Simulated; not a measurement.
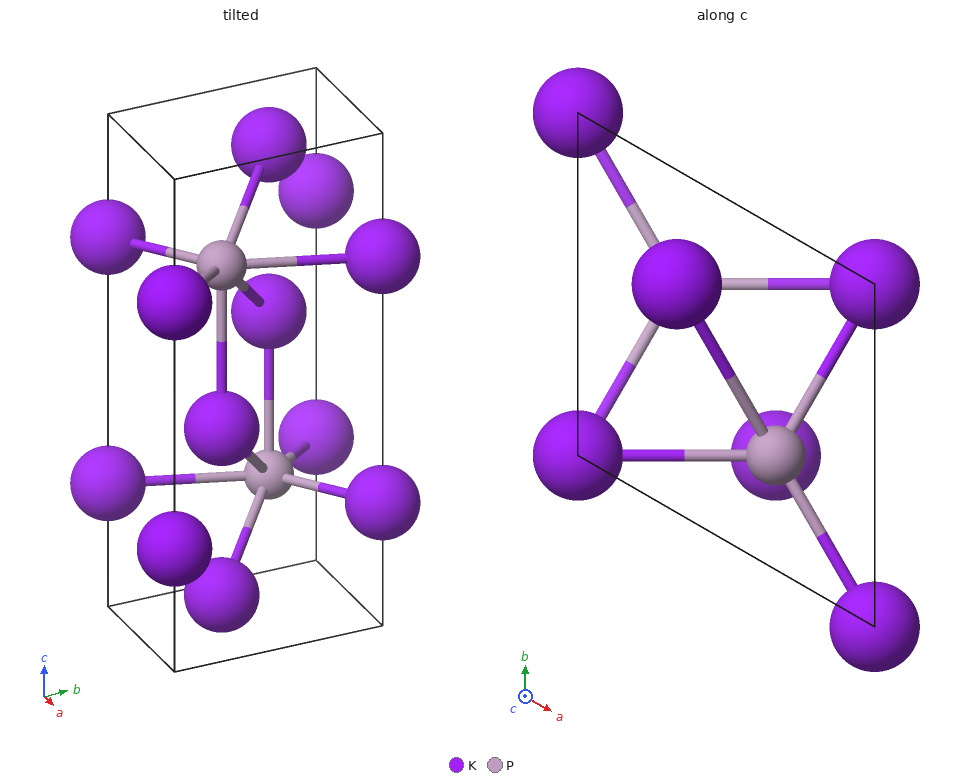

We look at a ball-and-stick model of the crystal slightly off an axis and along the c axis. The conventional unit cell is drawn as a box.

K3P, space group P6_3/mmc (No. 194), a = 5.674 Å, b = 5.674 Å, c = 10.035 Å, α = 90.00°, β = 90.00°, γ = 120.00°. Provenance: a structure listed in the Materials Project. Earlier steps of the study may have refined or changed the cell and positions. A calculation with the program used it as input.

This one geometry was computed with an electronic-structure code (DFT, plane waves, PAW) at six levels of theory: PBE, HSE06, dielectric-dependent PBE0 (fraction 1/eps_inf of PBE), PBE0, r2SCAN and r2SCANh. It was relaxed beforehand with r2SCAN.

> How does the band gap change with the level of theory?

PBE: a gap of 0.27 eV, indirect; r2SCAN: a gap of 0.61 eV, indirect; HSE06: a gap of 0.84 eV, indirect; dielectric-dependent PBE0 (fraction 1/eps_inf of PBE): a gap of 0.87 eV, indirect; r2SCANh: a gap of 1.00 eV, indirect; PBE0: a gap of 1.44 eV, indirect.

> Collect the results in a table.

| level | cutoff (eV) | k-mesh of the run's cell | gap (eV) | pressure (GPa) |
| --- | --- | --- | --- | --- |
| PBE | 420 | 6×6×4 | 0.27 | 0.5 |
| HSE06 | 420 | 6×6×2 | 0.84 | 0.1 |
| dielectric-dependent PBE0 (fraction 1/eps_inf of PBE) | 420 | 6×6×2 | 0.87 | 0.2 |
| PBE0 | 420 | 6×6×2 | 1.44 | 0.1 |
| r2SCAN | 500 | 6×6×4 | 0.61 | 0.0 |
| r2SCANh | 500 | 6×6×2 | 1.00 | -0.1 |

Gaps are taken on the k-mesh, the band path or extra points of each run.

Cost: 6 timed runs behind this (inputs of 8 atoms) needed 14 s to 5.9 min of wall time each (median 79 s), on 2 threads of AMD EPYC 7R13 (Zen 3), plus one NVIDIA H100 GPU for 4 of the runs. Among them: r2SCAN single point, 14 s on 2 threads; r2SCANh single point, 2.6 min on one NVIDIA H100 GPU, with 2 threads. Each time covers all that its run computed. The hosts were shared, so the times are rough. The program was a development build.
